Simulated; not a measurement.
# ZrGeTe: geometry relaxation (part 1 of 2)

System: ZrGeTe (P4/nmm, 6 atoms in the cell).
Method: DFT PBEsol, scalar-relativistic, plane waves, PAW, no spin polarisation.

The structure was made by swapping elements on the sites of another compound; it need not be a known phase. It belongs to a series of runs on one base structure; here: S -> Te on all its sites, cell and atoms relaxed. Figures and captions count atoms from 1; the log counts them from 0 in places.

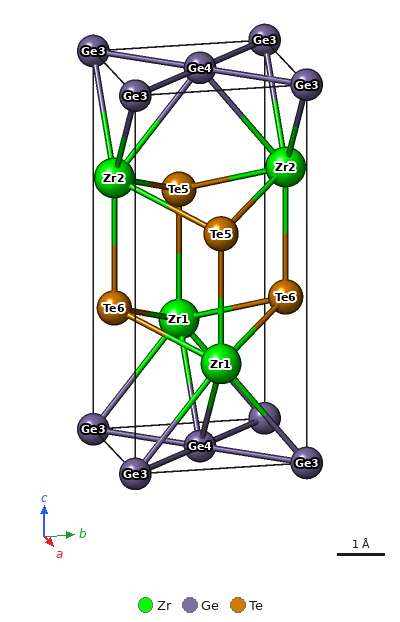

**Figure 1.** The starting structure (ball-and-stick view of the cell of the calculation, seen slightly off an axis; atoms are numbered from 1 in the order of the input). An atom can appear more than once, as a periodic image. Near neighbours in the periodic cell (some may lie outside the picture): Zr has 4 Ge at 3.01 Å and 5 Te at 2.82 to 2.90 Å; Ge has 4 Ge at 2.69 Å and 4 Zr at 3.01 Å; Te has 5 Zr at 2.82 to 2.90 Å.

## Input
```yaml
crystal:
  lattice:
    - [3.7988124869, 0.0, 0.0]
    - [0.0, 3.7988124869, 0.0]
    - [0.0, 0.0, 8.4372136243]
  atoms:
    - { symbol: Zr, position: [0.0, 0.5, 0.2765405934] }
    - { symbol: Zr, position: [0.5, 0.0, 0.7234594066] }
    - { symbol: Ge, position: [0.0, 0.0, 0.0] }
    - { symbol: Ge, position: [0.5, 0.5, 0.0] }
    - { symbol: Te, position: [0.0, 0.5, 0.6201431986] }
    - { symbol: Te, position: [0.5, 0.0, 0.3798568014] }
basis:
  ecutwfc: 420
kpoints:
  mp_grid: { grid: [6, 6, 4] }
hamiltonian:
  xc: pbesol
scf:
  occupations: { method: gaussian, width: 0.1 }
output:
  forces: true
  stress: true
  eigenvalues: true
relax:
  adjacent_minimum: "off"
  f_tol: 0.05
  max_steps: 60
  cell: { stress_tol: 0.5 }
```

Run as:
```bash
dft run input.yaml --threads 1 --pin off --max-ram 2560MiB --backend cpu --events-out ev --progress --plain --runs-dir out
```

## Log
```
Engine: dft, aarch64-unknown-linux-gnu
Pseudopotentials: kind: paw
Pseudopotential: Zr, paw, valence charge 12, recommended cutoff 420 eV (normal), Zr.paw
Pseudopotential: Ge, paw, valence charge 14, recommended cutoff 420 eV (normal), Ge.paw
Pseudopotential: Te, paw, valence charge 16, recommended cutoff 420 eV (normal), Te.paw
Functional definition: PBEsol
  exchange = pbesol_x
  correlation = pbesol_c
Crystal: 6 atoms, lattice volume = 121.757 Å³
Basis set: ecut = 420 eV, 2389 PW (Γ), exchange–correlation on 54×54×120 points (8 copies of the dense FFT grid, shifted against one another)
Bands: 51, of which v1, the nominal top of the filled ones, is band 42 counted from 1 (41 counted from 0)
Symmetry: 16 space group operations
Space group: P4/nmm (ITA 129), of the structure as read, at distance tolerance 5.0e-5 Å
k-points: 30 of 144
Non-local potential: Zr, projectors of the file, l = 0: 3, l = 1: 2, l = 2: 2, l = 3: 2
Non-local potential: Ge, projectors of the file, l = 0: 2, l = 1: 2, l = 2: 3, l = 3: 1
Non-local potential: Te, projectors of the file, l = 0: 2, l = 1: 2, l = 2: 2, l = 3: 2
PAW form: soft (Blöchl's): semilocal exchange-correlation on the pseudo side does not see the compensation charge
PAW frozen core: Zr, regenerated for the run's functional, and the local potential with it (the file was generated under x = pbe(κ = 0.804, μ = 0.2195149727645171), c = pbe(β = 0.06672455060314922))
PAW frozen core: Ge, regenerated for the run's functional, and the local potential with it (the file was generated under x = pbe(κ = 0.804, μ = 0.2195149727645171), c = pbe(β = 0.06672455060314922))
PAW frozen core: Te, regenerated for the run's functional, and the local potential with it (the file was generated under x = pbe(κ = 0.804, μ = 0.2195149727645171), c = pbe(β = 0.06672455060314922))
PAW one-centre angular grid: Zr, 590 points (default); XC on 64 Gauss nodes
PAW one-centre angular grid: Ge, 590 points (default); XC on 64 Gauss nodes
PAW one-centre angular grid: Te, 590 points (default); XC on 64 Gauss nodes
Initial density: superposition of atomic densities (neutral atoms: chi_scale 0, normalization atom), corrected by the library's trained network
Initial wavefunctions: pseudopotential atomic-orbital guess
Functional: x = pbesol(κ = 0.804, μ = 0.12345679012345678), c = pbesol(β = 0.046)
SCF iter   1: F=—  HF=-30571.710239 eV  |F-HF|=—  |Δ(HF+E_count)|=         —  Δρ=3.90e-3  dr2=1.24e-2  ethr=1.77e-3  ⟨swp⟩=7.0  Hψ=6300  notcnv=0
preconditioner: auto → Kerker (q_TF=auto, 2.565 Å⁻¹)  [metal: Δε(μ)=0.064 eV  Ē_g=7.589 eV  σ=0.100 eV  W_gap=0.34  n_scr=38 (ndim 8)  ℏωp=17.8 eV  f_vac=0.000  D(μ)=1.84/eV (n_scr^D=4)]
SCF iter   2: F=—  HF=-30571.708122 eV  |F-HF|=—  |Δ(HF+E_count)|=   2.12e-3  Δρ=2.23e-3  dr2=3.45e-3  ethr=1.48e-5  ⟨swp⟩=2.1  Hψ=2793  notcnv=0
SCF iter   3: F=—  HF=-30571.708648 eV  |F-HF|=—  |Δ(HF+E_count)|=   5.26e-4  Δρ=6.44e-4  dr2=2.75e-4  ethr=4.11e-6  ⟨swp⟩=2.0  Hψ=2584  notcnv=0
SCF iter   4: F=—  HF=-30571.708617 eV  |F-HF|=—  |Δ(HF+E_count)|=   3.12e-5  Δρ=2.17e-4  dr2=6.61e-5  ethr=3.27e-7  ⟨swp⟩=2.0  Hψ=2176  notcnv=0
SCF iter   5: F=—  HF=-30571.708628 eV  |F-HF|=—  |Δ(HF+E_count)|=   1.13e-5  Δρ=6.09e-5  dr2=8.54e-6  ethr=7.87e-8  ⟨swp⟩=3.0  Hψ=2699  notcnv=0
SCF iter   6: F=—  HF=-30571.708627 eV  |F-HF|=—  |Δ(HF+E_count)|=   9.09e-7  Δρ=2.73e-5  dr2=2.76e-6  ethr=1.02e-8  ⟨swp⟩=2.0  Hψ=2669  notcnv=0
SCF iter   7: F=—  HF=-30571.708627 eV  |F-HF|=—  |Δ(HF+E_count)|=   4.53e-7  Δρ=6.97e-6  dr2=2.68e-7  ethr=3.29e-9  ⟨swp⟩=2.8  Hψ=2554  notcnv=0
SCF iter   8: F=-30571.708627 eV  HF=-30571.708627 eV  |F-HF|=2.30e-8  |Δ(HF+E_count)|=   3.79e-8  Δρ=2.50e-6  dr2=2.49e-8  ethr=1.19e-10  ⟨swp⟩=8.8  Hψ=5726  notcnv=0
SCF 1 converged in 8 iterations: F = -30571.708627 eV  dr2 = 2.49e-8
  greatest PAW one-centre occupation: 0.998 electrons in one spin orbital (limit 2), on the Te atom at site 5 (counted from 0), in its partial waves of l = 2
relax step   1: F+E_penalty+E_count = -30571.70862690 eV  Δ(F+E_penalty+E_count) = +0.000e0 eV  max|allowed force component| = 3.281e0 eV/Å  Δτ_max = 0.0000 Å  P = +6.045 GPa  Ω = 121.757 Å³  (8 SCF iters, dr2 threshold 1.00e-7 eV, accepted)
Crystal: 6 atoms, lattice volume = 125.258 Å³
Basis set: ecut = 420 eV, 2445 PW (Γ), exchange–correlation on 54×54×120 points (8 copies of the dense FFT grid, shifted against one another)
Initial density: handed on by an earlier stage of this run
Initial wavefunctions: those handed on with the density
iter 1 solved again at ethr=2.32e-3 eV; its pass at ethr=3.10e-3 eV (dr2=1.95e0 eV) is discarded
SCF iter   1: F=—  HF=-30572.823058 eV  |F-HF|=—  |Δ(HF+E_count)|=         —  Δρ=1.33e-2  dr2=1.95e0  ethr=2.32e-3  ⟨swp⟩=1.0  Hψ=8104  notcnv=0
preconditioner: auto → Kerker (q_TF=auto, 2.553 Å⁻¹)  [metal: Δε(μ)=0.074 eV  Ē_g=7.481 eV  σ=0.100 eV  W_gap=0.37  n_scr=38 (ndim 8)  ℏωp=17.6 eV  f_vac=0.000  D(μ)=1.16/eV (n_scr^D=2)]
SCF iter   2: F=—  HF=-30572.684914 eV  |F-HF|=—  |Δ(HF+E_count)|=   1.38e-1  Δρ=8.48e-3  dr2=9.80e-1  ethr=2.32e-3  ⟨swp⟩=1.2  Hψ=1540  notcnv=0
SCF iter   3: F=—  HF=-30572.549534 eV  |F-HF|=—  |Δ(HF+E_count)|=   1.35e-1  Δρ=3.42e-3  dr2=4.91e-2  ethr=1.17e-3  ⟨swp⟩=2.6  Hψ=2041  notcnv=0  defer=54
SCF iter   4: F=—  HF=-30572.540021 eV  |F-HF|=—  |Δ(HF+E_count)|=   9.51e-3  Δρ=1.83e-3  dr2=6.73e-3  ethr=5.84e-5  ⟨swp⟩=2.0  Hψ=2189  notcnv=0  defer=56
SCF iter   5: F=—  HF=-30572.538355 eV  |F-HF|=—  |Δ(HF+E_count)|=   1.67e-3  Δρ=6.94e-4  dr2=8.46e-4  ethr=8.02e-6  ⟨swp⟩=2.0  Hψ=2169  notcnv=0  defer=56
SCF iter   6: F=—  HF=-30572.538258 eV  |F-HF|=—  |Δ(HF+E_count)|=   9.75e-5  Δρ=1.75e-4  dr2=5.68e-5  ethr=1.01e-6  ⟨swp⟩=2.0  Hψ=1777  notcnv=0  defer=56
SCF iter   7: F=—  HF=-30572.538260 eV  |F-HF|=—  |Δ(HF+E_count)|=   2.33e-6  Δρ=6.82e-5  dr2=6.24e-6  ethr=6.76e-8  ⟨swp⟩=3.0  Hψ=2838  notcnv=0  defer=56
SCF iter   8: F=-30572.538260 eV  HF=-30572.538261 eV  |F-HF|=1.54e-7  |Δ(HF+E_count)|=   5.08e-7  Δρ=1.47e-5  dr2=3.25e-7  ethr=7.14e-10  ⟨swp⟩=8.7  Hψ=7253  notcnv=0
SCF 2 converged in 8 iterations: F = -30572.538260 eV  dr2 = 3.25e-7
  greatest PAW one-centre occupation: 0.998 electrons in one spin orbital (limit 2), on the Ge atom at site 3 (counted from 0), in its partial waves of l = 2
relax step   2: F+E_penalty+E_count = -30572.53826047 eV  Δ(F+E_penalty+E_count) = -8.296e-1 eV  max|allowed force component| = 4.536e-1 eV/Å  Δτ_max = 0.1964 Å  P = +0.795 GPa  Ω = 125.258 Å³  energy of the carried Pulay correction = -7.545e-4 eV  (8 SCF iters, dr2 threshold 6.00e-7 eV, accepted)
Crystal: 6 atoms, lattice volume = 125.861 Å³
Basis set: ecut = 420 eV, 2469 PW (Γ), exchange–correlation on 54×54×120 points (8 copies of the dense FFT grid, shifted against one another)
iter 1 solved again at ethr=4.78e-5 eV; its pass at ethr=3.10e-3 eV (dr2=4.01e-2 eV) is discarded
SCF iter   1: F=—  HF=-30572.561979 eV  |F-HF|=—  |Δ(HF+E_count)|=         —  Δρ=2.19e-3  dr2=4.12e-2  ethr=4.78e-5  ⟨swp⟩=1.0  Hψ=5321  notcnv=0
preconditioner: auto → Kerker (q_TF=auto, 2.550 Å⁻¹)  [metal: Δε(μ)=0.099 eV  Ē_g=7.436 eV  σ=0.100 eV  W_gap=0.44  n_scr=38 (ndim 8)  ℏωp=17.5 eV  f_vac=0.000  D(μ)=1.24/eV (n_scr^D=2)]
SCF iter   2: F=—  HF=-30572.558999 eV  |F-HF|=—  |Δ(HF+E_count)|=   2.98e-3  Δρ=1.36e-3  dr2=2.10e-2  ethr=4.78e-5  ⟨swp⟩=1.0  Hψ=1530  notcnv=0
SCF iter   3: F=—  HF=-30572.555997 eV  |F-HF|=—  |Δ(HF+E_count)|=   3.00e-3  Δρ=4.30e-4  dr2=1.03e-3  ethr=2.50e-5  ⟨swp⟩=2.0  Hψ=1718  notcnv=0
SCF iter   4: F=—  HF=-30572.555866 eV  |F-HF|=—  |Δ(HF+E_count)|=   1.31e-4  Δρ=2.52e-4  dr2=1.11e-4  ethr=1.23e-6  ⟨swp⟩=2.0  Hψ=2251  notcnv=0
SCF iter   5: F=—  HF=-30572.555828 eV  |F-HF|=—  |Δ(HF+E_count)|=   3.83e-5  Δρ=1.06e-4  dr2=2.53e-5  ethr=1.32e-7  ⟨swp⟩=2.0  Hψ=2184  notcnv=0
SCF iter   6: F=—  HF=-30572.555824 eV  |F-HF|=—  |Δ(HF+E_count)|=   3.90e-6  Δρ=2.48e-5  dr2=9.20e-7  ethr=3.01e-8  ⟨swp⟩=2.1  Hψ=1790  notcnv=0
SCF iter   7: F=-30572.555824 eV  HF=-30572.555824 eV  |F-HF|=1.87e-8  |Δ(HF+E_count)|=   4.05e-8  Δρ=6.15e-6  dr2=5.92e-8  ethr=7.14e-10  ⟨swp⟩=6.2  Hψ=6299  notcnv=0
SCF 3 converged in 7 iterations: F = -30572.555824 eV  dr2 = 5.92e-8
relax step   3: F+E_penalty+E_count = -30572.55582414 eV  Δ(F+E_penalty+E_count) = -1.756e-2 eV  max|allowed force component| = 7.075e-2 eV/Å  Δτ_max = 0.0325 Å  P = +0.349 GPa  Ω = 125.861 Å³  energy of the carried Pulay correction = -8.823e-4 eV  (7 SCF iters, dr2 threshold 6.00e-7 eV, accepted)
Crystal: 6 atoms, lattice volume = 126.319 Å³
iter 1 solved again at ethr=1.23e-6 eV; its pass at ethr=3.10e-3 eV (dr2=1.03e-3 eV) is discarded
SCF iter   1: F=—  HF=-30572.557686 eV  |F-HF|=—  |Δ(HF+E_count)|=         —  Δρ=7.30e-4  dr2=1.08e-3  ethr=1.23e-6  ⟨swp⟩=2.2  Hψ=6584  notcnv=0
preconditioner: auto → Kerker (q_TF=auto, 2.549 Å⁻¹)  [metal: Δε(μ)=0.087 eV  Ē_g=7.414 eV  σ=0.100 eV  W_gap=0.40  n_scr=38 (ndim 8)  ℏωp=17.5 eV  f_vac=0.000  D(μ)=1.37/eV (n_scr^D=2)]
SCF iter   2: F=—  HF=-30572.557486 eV  |F-HF|=—  |Δ(HF+E_count)|=   2.00e-4  Δρ=3.99e-4  dr2=2.85e-4  ethr=1.23e-6  ⟨swp⟩=1.7  Hψ=1584  notcnv=0
SCF iter   3: F=—  HF=-30572.557422 eV  |F-HF|=—  |Δ(HF+E_count)|=   6.39e-5  Δρ=1.02e-4  dr2=2.00e-5  ethr=3.40e-7  ⟨swp⟩=2.0  Hψ=1776  notcnv=0
SCF iter   4: F=—  HF=-30572.557420 eV  |F-HF|=—  |Δ(HF+E_count)|=   2.75e-6  Δρ=3.86e-5  dr2=2.56e-6  ethr=2.38e-8  ⟨swp⟩=2.0  Hψ=2215  notcnv=0
SCF iter   5: F=-30572.557418 eV  HF=-30572.557418 eV  |F-HF|=2.74e-7  |Δ(HF+E_count)|=   1.36e-6  Δρ=1.51e-5  dr2=4.93e-7  ethr=7.14e-10  ⟨swp⟩=6.4  Hψ=6238  notcnv=0
SCF 4 converged in 5 iterations: F = -30572.557418 eV  dr2 = 4.93e-7
relax step   4: F+E_penalty+E_count = -30572.55741799 eV  Δ(F+E_penalty+E_count) = -1.594e-3 eV  max|allowed force component| = 7.932e-3 eV/Å  Δτ_max = 0.0099 Å  P = +0.031 GPa  Ω = 126.319 Å³  energy of the carried Pulay correction = -9.790e-4 eV  (5 SCF iters, dr2 threshold 6.00e-7 eV, accepted)
Initial wavefunctions: pseudopotential atomic-orbital guess (no wavefunctions were taken with the density)
iter 1 solved again at ethr=1.19e-7 eV; its pass at ethr=3.10e-3 eV (dr2=1.00e-4 eV) is discarded
SCF iter   1: F=—  HF=-30572.557757 eV  |F-HF|=—  |Δ(HF+E_count)|=         —  Δρ=7.50e-4  dr2=1.54e-5  ethr=1.19e-7  ⟨swp⟩=3.1  Hψ=10637  notcnv=0
preconditioner: auto → Kerker (q_TF=auto, 2.549 Å⁻¹)  [metal: Δε(μ)=0.082 eV  Ē_g=7.409 eV  σ=0.100 eV  W_gap=0.38  n_scr=38 (ndim 8)  ℏωp=17.5 eV  f_vac=0.000  D(μ)=1.41/eV (n_scr^D=2)]
SCF iter   2: F=—  HF=-30572.558218 eV  |F-HF|=—  |Δ(HF+E_count)|=   4.61e-4  Δρ=3.81e-4  dr2=4.15e-6  ethr=1.83e-8  ⟨swp⟩=1.3  Hψ=1544  notcnv=0
SCF iter   3: F=—  HF=-30572.558370 eV  |F-HF|=—  |Δ(HF+E_count)|=   1.53e-4  Δρ=6.70e-6  dr2=9.80e-8  ethr=4.94e-9  ⟨swp⟩=1.0  Hψ=1530  notcnv=0
SCF iter   4: F=—  HF=-30572.558370 eV  |F-HF|=—  |Δ(HF+E_count)|=   1.05e-8  Δρ=3.13e-6  dr2=3.82e-8  ethr=1.17e-10  ⟨swp⟩=2.0  Hψ=2158  notcnv=0
SCF iter   5: F=—  HF=-30572.558370 eV  |F-HF|=—  |Δ(HF+E_count)|=   2.99e-9  Δρ=1.61e-6  dr2=1.59e-8  ethr=4.54e-11  ⟨swp⟩=2.0  Hψ=1830  notcnv=0
SCF iter   6: F=-30572.558370 eV  HF=-30572.558370 eV  |F-HF|=1.06e-9  |Δ(HF+E_count)|=   1.75e-9  Δρ=4.69e-7  dr2=1.38e-9  ethr=7.14e-12  ⟨swp⟩=3.6  Hψ=5252  notcnv=0
SCF 5 converged in 6 iterations: F = -30572.558370 eV  dr2 = 1.38e-9
relax step   5: F+E_penalty+E_count = -30572.55837035 eV  Δ(F+E_penalty+E_count) = -9.524e-4 eV  max|allowed force component| = 8.379e-3 eV/Å  Δτ_max = 0.0000 Å  P = +0.030 GPa  Ω = 126.319 Å³  stress off target by 1.54e-1 GPa  SCF on the basis re-selected at this cell (its energy is not comparable with the rows above)  (6 SCF iters)
```

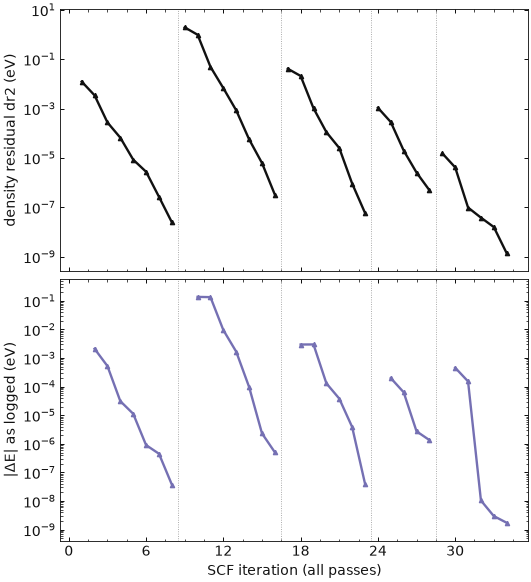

**Figure 2.** Convergence of the self-consistent field: density residual dr2 and size of the energy change against the SCF iteration. The dotted lines part the SCF passes of the relaxation: geometry steps, rejected trials and re-solves on a re-selected basis. The 5 passes take 5 to 8 iterations each, 34 in all.

Time and hardware: the PBEsol cell relaxation behind this (6 atoms in its input) took 67 s (wall time) on one thread of Arm Neoverse V2, with a peak memory of 0.49 GiB. The host was shared with other jobs. The program was a development build.
